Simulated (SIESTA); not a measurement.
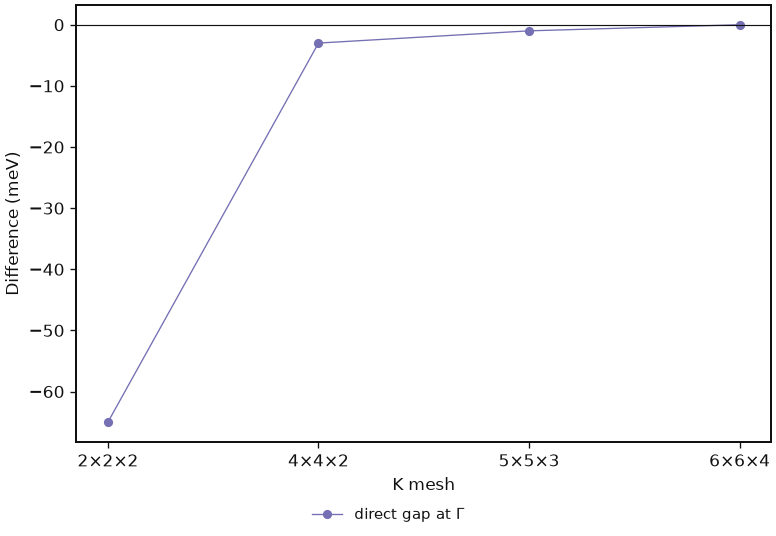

Gaps of MgO, space group P1 (No. 1), 4 atoms in the cell, atoms moved at random, drawn with an rms of 0.05 Å (a = 3.31 Å, b = 3.31 Å, c = 4.98 Å, α = 90.00°, β = 90.00°, γ = 120.00°) as the k mesh is raised, all else fixed. The plot shows differences from the last run. The cell is at 7 GPa in PBE. Method: PBE, PseudoDojo 0.4 standard (PBE files), DZP (energy shift 0.002 Ry) basis, no spin polarisation, no spin-orbit coupling, Fermi-Dirac smearing of 0.05 eV (SIESTA 5.4.2).

Which k mesh is enough for 10 meV?

The direct gap at Γ starts −65 meV from the last run and stays within 10 meV of it from 4×4×2 on.

```csv
k mesh,direct gap at Γ (eV)
2×2×2,3.129
4×4×2,3.191
5×5×3,3.193
6×6×4,3.194
```

The basis of atomic orbitals isn't converged, which shifts gaps and empty levels. LDA, GGA and most meta-GGA functionals understate gaps. The cell comes from a database of computed structures, and whether it is the stable form of this composition wasn't checked.

Cost: 4 timed runs behind this (PBE single point; inputs of 4 atoms) took 40 to 44 s of wall time each, on one thread of Arm Neoverse V1. Launch command of the longest: `siesta MgO.fdf > MgO.out 2>&1`. The hosts were shared with other jobs, which can slow a run.
